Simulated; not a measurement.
**Al: geometry relaxation (part 1 of 2)**

Al (slab, 8 atoms in the cell), computed with DFT r2SCAN, scalar-relativistic, plane waves, PAW, no spin polarisation.

The structure derives from a Materials Project entry. It belongs to a series of runs on one base structure; here: (0 0 1) slab, atoms relaxed.

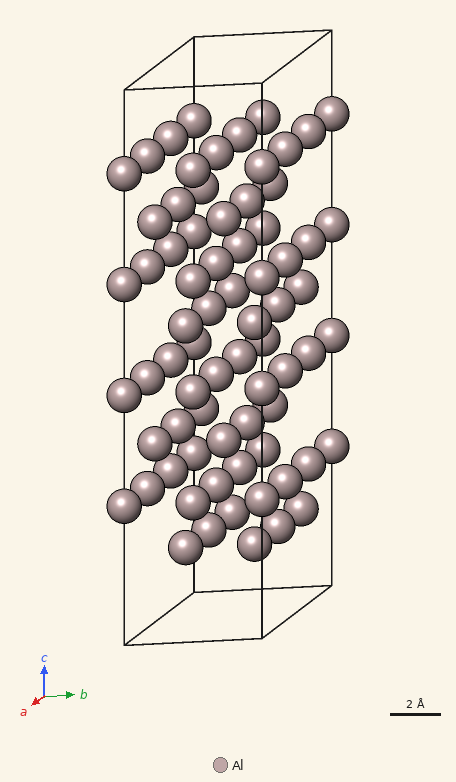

The structure as given in the input (spheres-only view of the 3 × 2 repeat of the cell, with the vacuum cut short, seen slightly off an axis).

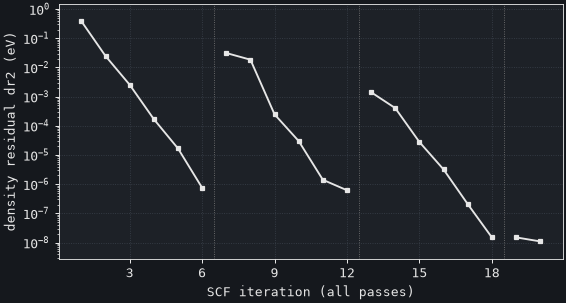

Convergence of the self-consistent field: density residual dr2 against the SCF iteration. Dotted lines part the SCF passes that the log prints in full.

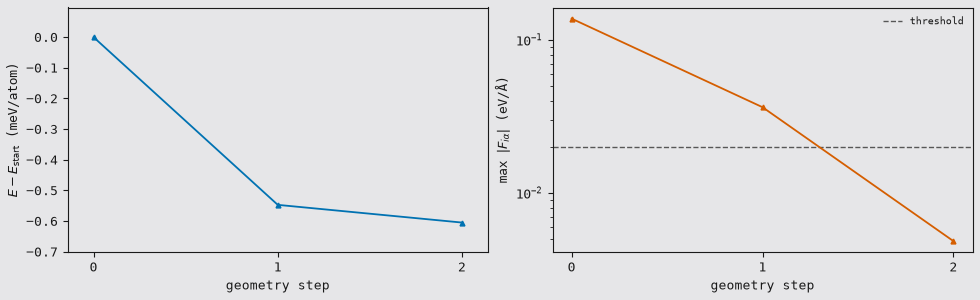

Progress of the relaxation, step by step (the first geometry is step 0 here and step 1 in the log).

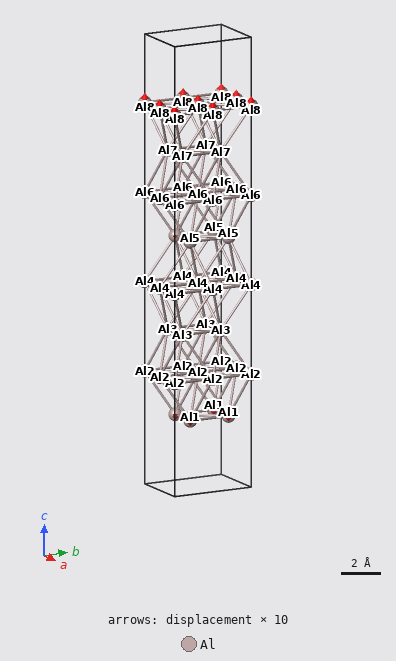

The starting structure with the displacements as red arrows, magnified 10 times (ball-and-stick view of the 2 × 2 repeat of the cell, with the vacuum cut short, seen slightly off an axis). After 2 geometry steps the energy has fallen by 0.6 meV per atom. The largest force component goes from 0.14 to 0.0048 eV/Å. The largest move is that of Al8, 0.050 Å. The cell doesn't change. Among the contacts that change: Al7–Al8 2.831 → 2.868 Å, Al1–Al2 2.831 → 2.846 Å, Al4–Al5 2.831 → 2.817 Å, Al2–Al3 2.831 → 2.840 Å. (Atoms are counted from 1 in the order of the input.)

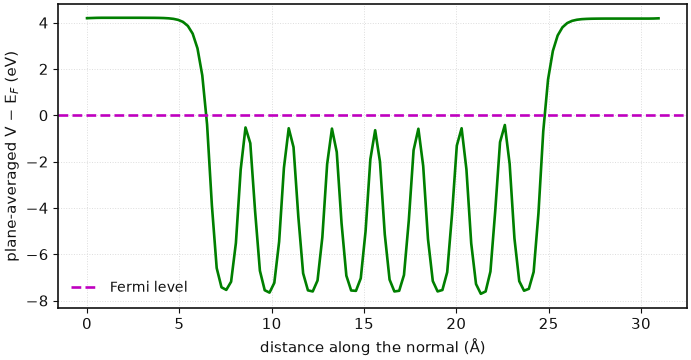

Plane average of the electrostatic potential energy of an electron across the cell, from the Fermi level. The vacuum level lies 4.17 eV above the Fermi level on the upper side and 4.21 eV on the lower.

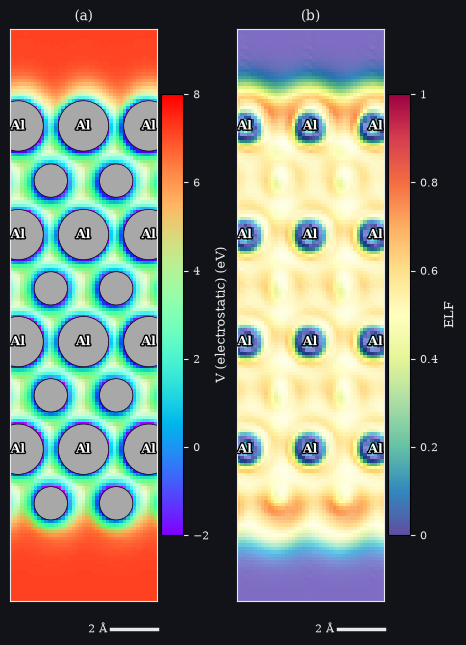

(a) electrostatic potential energy of an electron; (b) electron localisation function on the (11̄0) plane of the calculation cell, a cut from vacuum to vacuum. Grey discs, where drawn, cover atomic cores. Atoms in the plane: Al. Al–Al (2.82 Å): the ELF peaks at about 0.60 between the atoms. The fields are those of the smooth PAW valence density.

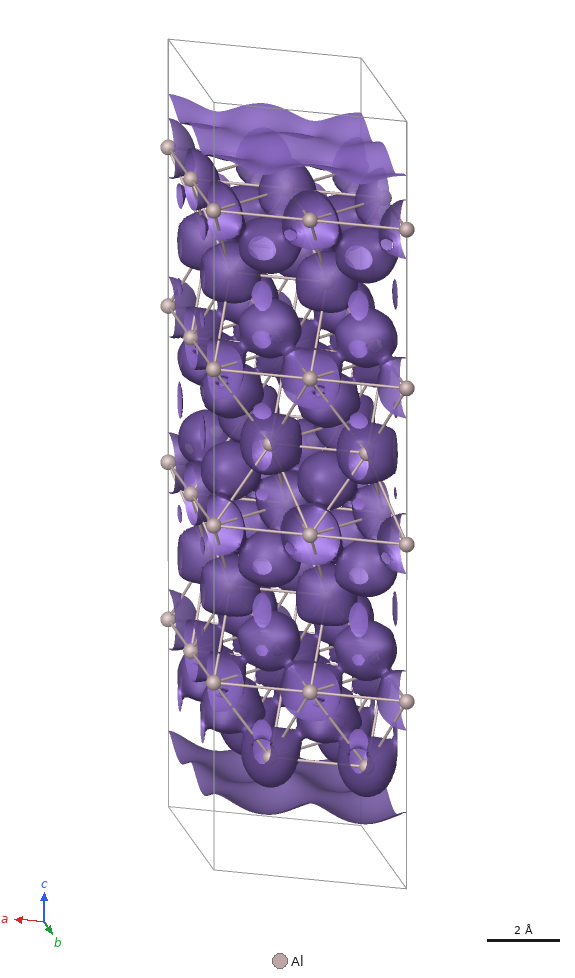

Isosurface of the ELF at 0.5 (purple), seen at an oblique angle. Only the valence region is drawn (cores and ρ < 0.01 e/Å³ removed). Sticks mark near contacts. Counts are for one cell; the picture repeats the cell along the surface.  Values along some short contacts: Al–Al (2.82 Å): the ELF peaks at about 0.60 between the atoms. Al–Al (2.87 Å): the ELF peaks at about 0.60 between the atoms.

These pictures come from the run below.

Input:
```yaml
crystal:
  lattice:
    - [2.8221979706, 0.0, 0.0]
    - [-1.4110989853, 2.4440951371, 0.0]
    - [0.0, 0.0, 31.2086038337]
  atoms:
    - { symbol: Al, position: [0.3333333333, 0.6666666667, 0.2403183443] }
    - { symbol: Al, position: [0.0, 0.0, 0.314513103] }
    - { symbol: Al, position: [0.6666666667, 0.3333333333, 0.3887078618] }
    - { symbol: Al, position: [0.0, 0.0, 0.4629026206] }
    - { symbol: Al, position: [0.3333333333, 0.6666666667, 0.5370973794] }
    - { symbol: Al, position: [0.0, 0.0, 0.6112921382] }
    - { symbol: Al, position: [0.6666666667, 0.3333333333, 0.685486897] }
    - { symbol: Al, position: [0.0, 0.0, 0.7596816557] }
basis:
  ecutwfc: 500
kpoints:
  mp_grid: { grid: [12, 12, 1] }
hamiltonian:
  xc: r2scan
scf:
  occupations: { method: gaussian, width: 0.1 }
output:
  forces: true
  eigenvalues: true
  write_density: true
  write_potential: true
  elf: true
  volumetric_format: npy
relax:
  adjacent_minimum: "off"
  f_tol: 0.02
  max_steps: 60
efield:
  axis: 3
  dipole_correction: true
  ramp_width: 0.04
```

Launch command:
```bash
dft run input.yaml --threads 1 --pin off --max-ram 2560MiB --backend cpu --events-out ev --progress --plain --runs-dir out
```

The program's output:
```
Engine: dft, x86_64-unknown-linux-gnu
Pseudopotentials: kind: paw
Pseudopotential: Al, paw, valence charge 3, recommended cutoff 500 eV (meta_gga), Al.paw
Functional definition: r2SCAN
  parameter k0 = 0.174
  parameter k1 = 0.065
  parameter a1 = 4.9479
  exchange = r2scan_x(k0 = k0, k1 = k1, a1 = a1)
  correlation = r2scan_c
Crystal: 8 atoms, lattice volume = 215.268 Å³
Basis set: ecut = 500 eV, 5429 PW (Γ), exchange–correlation on 96×96×960 points (64 copies of the dense FFT grid, shifted against one another)
Bands: 20, of which v1, the nominal top of the filled ones, is band 12 counted from 1 (11 counted from 0)
Symmetry: 6 space group operations
Space group: P3m1 (ITA 156), of the structure as read, at distance tolerance 6.0e-5 Å
k-points: 19 of 144 (time reversal used)
Non-local potential: Al, projectors of the file, l = 0: 2, l = 1: 2, l = 2: 1
PAW form: soft (Blöchl's): semilocal exchange-correlation on the pseudo side does not see the compensation charge
PAW frozen core: Al, regenerated for the run's functional (the file was generated under x = pbe(κ = 0.804, μ = 0.2195149727645171), c = pbe(β = 0.06672455060314922))
PAW one-centre angular grid: Al, 302 points (default); XC on 160 Gauss nodes
Initial density: superposition of atomic densities (neutral atoms: chi_scale 0, normalization atom), corrected by the library's trained network
Initial wavefunctions: pseudopotential atomic-orbital guess
Functional: x = r2scan, c = r2scan; τ floored in thin density (d = 2e-4 eV/Å³)
SCF iter   1: F=—  HF=-4322.361111 eV  |F-HF|=—  |Δ(HF+E_count)|=         —  Δρ=3.07e-3  dr2=3.82e-1  dr2_τ=3.57e-2  ethr=1.77e-3  p=0.000 e·Å  D=3.24e-4 V/Å  ΔV_dip=-0.01 eV  dr2_dipole=5.79e-3  V_vac-E_F(+/−)=4.11/4.12 eV  ⟨swp⟩=11.3  Hψ=2950  notcnv=0  defer=1
efield: sawtooth ramp at fractional position 0.9800 (placed from the atoms, in the widest stretch of the axis that holds none; the zero of the levels goes with the place), width 0.0400; the density the first Hamiltonian is built on has a dipole p = 0.000 e·Å; the dipole correction subtracts the counter field D = 3.24e-4 V/Å, which shifts the + side's vacuum level by -0.01 eV against the − side's; the planar-averaged density in the ramp window peaks in size at 1.9e-5 e/Å³
preconditioner: auto → LDOS  [metal: Δε(μ)=0.056 eV  Ē_g=7.457 eV  σ=0.100 eV  W_gap=0.31  n_scr=18 (ndim 8)  ℏωp=12.4 eV  f_vac=0.334  D(μ)=2.72/eV (n_scr^D=14)  β→1.0]
SCF iter   2: F=—  HF=-4322.401640 eV  |F-HF|=—  |Δ(HF+E_count)|=   4.05e-2  Δρ=9.56e-4  dr2=2.46e-2  dr2_τ=6.76e-5  ethr=1.59e-3  p=0.001 e·Å  D=7.19e-4 V/Å  ΔV_dip=-0.02 eV  dr2_dipole=4.37e-3  V_vac-E_F(+/−)=4.16/4.18 eV  ⟨swp⟩=2.1  Hψ=628  notcnv=0  defer=36
SCF iter   3: F=—  HF=-4322.402197 eV  |F-HF|=—  |Δ(HF+E_count)|=   5.57e-4  Δρ=3.31e-4  dr2=2.55e-3  dr2_τ=3.39e-6  ethr=1.02e-4  p=0.001 e·Å  D=9.80e-4 V/Å  ΔV_dip=-0.03 eV  dr2_dipole=3.34e-4  V_vac-E_F(+/−)=4.17/4.20 eV  ⟨swp⟩=1.6  Hψ=412  notcnv=0  defer=37
SCF iter   4: F=—  HF=-4322.402189 eV  |F-HF|=—  |Δ(HF+E_count)|=   7.88e-6  Δρ=8.96e-5  dr2=1.69e-4  dr2_τ=1.73e-7  ethr=1.06e-5  p=0.001 e·Å  D=9.66e-4 V/Å  ΔV_dip=-0.03 eV  dr2_dipole=8.43e-6  V_vac-E_F(+/−)=4.18/4.21 eV  ⟨swp⟩=2.1  Hψ=520  notcnv=0  defer=37
SCF iter   5: F=—  HF=-4322.402190 eV  |F-HF|=—  |Δ(HF+E_count)|=   5.50e-7  Δρ=2.39e-5  dr2=1.68e-5  dr2_τ=2.62e-8  ethr=7.04e-7  p=0.001 e·Å  D=9.12e-4 V/Å  ΔV_dip=-0.03 eV  dr2_dipole=1.05e-6  V_vac-E_F(+/−)=4.18/4.21 eV  ⟨swp⟩=1.8  Hψ=472  notcnv=0  defer=37
SCF iter   6: F=-4322.402189 eV  HF=-4322.402190 eV  |F-HF|=1.08e-6  |Δ(HF+E_count)|=   1.92e-7  Δρ=6.39e-6  dr2=7.52e-7  dr2_τ=9.59e-10  ethr=4.17e-8  p=0.001 e·Å  D=9.12e-4 V/Å  ΔV_dip=-0.03 eV  dr2_dipole=5.01e-7  V_vac-E_F(+/−)=4.18/4.21 eV  ⟨swp⟩=24.5  Hψ=3981  notcnv=0
SCF 1 converged in 6 iterations: F = -4322.402189 eV  dr2 = 7.52e-7
  greatest PAW one-centre occupation: 0.455 electrons in one spin orbital (limit 2), on the Al atom at site 7 (counted from 0), in its partial waves of l = 0
relax step   1: F+E_penalty+E_count = -4322.40218875 eV  Δ(F+E_penalty+E_count) = +0.000e0 eV  max|allowed force component| = 1.378e-1 eV/Å  Δτ_max = 0.0000 Å  (6 SCF iters, dr2 threshold 1.00e-5 eV, accepted)
Initial density: handed on by an earlier stage of this run
Initial wavefunctions: those handed on with the density
iter 1 solved again at ethr=1.58e-4 eV; its pass at ethr=3.10e-3 eV (dr2=3.79e-2 eV) is discarded
SCF iter   1: F=—  HF=-4322.404684 eV  |F-HF|=—  |Δ(HF+E_count)|=         —  Δρ=1.08e-3  dr2=3.13e-2  dr2_τ=2.75e-4  ethr=1.58e-4  p=0.001 e·Å  D=9.12e-4 V/Å  ΔV_dip=-0.03 eV  dr2_dipole=5.03e-3  V_vac-E_F(+/−)=4.18/4.21 eV  ⟨swp⟩=1.7  Hψ=1693  notcnv=0  defer=34
efield: sawtooth ramp at fractional position 0.9800 (handed on by an earlier solve), width 0.0400; the density the first Hamiltonian is built on has a dipole p = 0.001 e·Å; the dipole correction subtracts the counter field D = 9.12e-4 V/Å, which shifts the + side's vacuum level by -0.03 eV against the − side's; the planar-averaged density in the ramp window peaks in size at 6.4e-7 e/Å³
preconditioner: auto → LDOS  [metal: Δε(μ)=0.047 eV  Ē_g=7.443 eV  σ=0.100 eV  W_gap=0.26  n_scr=18 (ndim 8)  ℏωp=12.4 eV  f_vac=0.328  D(μ)=1.88/eV (n_scr^D=12)  β→1.0]
SCF iter   2: F=—  HF=-4322.407141 eV  |F-HF|=—  |Δ(HF+E_count)|=   2.46e-3  Δρ=5.16e-4  dr2=1.85e-2  dr2_τ=2.00e-5  ethr=1.31e-4  p=0.001 e·Å  D=9.31e-4 V/Å  ΔV_dip=-0.03 eV  dr2_dipole=3.38e-3  V_vac-E_F(+/−)=4.20/4.23 eV  ⟨swp⟩=2.6  Hψ=557  notcnv=0  defer=34
SCF iter   3: F=—  HF=-4322.406520 eV  |F-HF|=—  |Δ(HF+E_count)|=   6.21e-4  Δρ=1.25e-4  dr2=2.47e-4  dr2_τ=6.90e-7  ethr=7.71e-5  p=0.001 e·Å  D=1.12e-3 V/Å  ΔV_dip=-0.03 eV  dr2_dipole=3.60e-6  V_vac-E_F(+/−)=4.18/4.21 eV  ⟨swp⟩=1.5  Hψ=387  notcnv=0  defer=34
SCF iter   4: F=—  HF=-4322.406566 eV  |F-HF|=—  |Δ(HF+E_count)|=   4.64e-5  Δρ=4.58e-5  dr2=3.01e-5  dr2_τ=3.70e-8  ethr=1.03e-6  p=0.001 e·Å  D=1.19e-3 V/Å  ΔV_dip=-0.04 eV  dr2_dipole=1.43e-6  V_vac-E_F(+/−)=4.17/4.21 eV  ⟨swp⟩=2.2  Hψ=539  notcnv=0  defer=34
SCF iter   5: F=—  HF=-4322.406565 eV  |F-HF|=—  |Δ(HF+E_count)|=   5.78e-7  Δρ=1.38e-5  dr2=1.42e-6  dr2_τ=5.76e-9  ethr=1.25e-7  p=0.001 e·Å  D=1.11e-3 V/Å  ΔV_dip=-0.03 eV  dr2_dipole=8.84e-9  V_vac-E_F(+/−)=4.17/4.21 eV  ⟨swp⟩=2.6  Hψ=520  notcnv=0  defer=34
SCF iter   6: F=-4322.406565 eV  HF=-4322.406566 eV  |F-HF|=6.45e-7  |Δ(HF+E_count)|=   2.15e-7  Δρ=5.07e-6  dr2=6.21e-7  dr2_τ=8.98e-10  ethr=4.94e-9  p=0.001 e·Å  D=1.12e-3 V/Å  ΔV_dip=-0.03 eV  dr2_dipole=1.24e-7  V_vac-E_F(+/−)=4.17/4.21 eV  ⟨swp⟩=24.7  Hψ=3818  notcnv=0
SCF 2 converged in 6 iterations: F = -4322.406565 eV  dr2 = 6.21e-7
  greatest PAW one-centre occupation: 0.454 electrons in one spin orbital (limit 2), on the Al atom at site 7 (counted from 0), in its partial waves of l = 0
```

The r2SCAN relaxation behind this (8 atoms in its input) took 81 s on one thread of Intel Xeon Platinum 8259CL (Skylake/Cascade Lake), with a peak memory of 1 GiB. The host was shared, and the program was a development build.
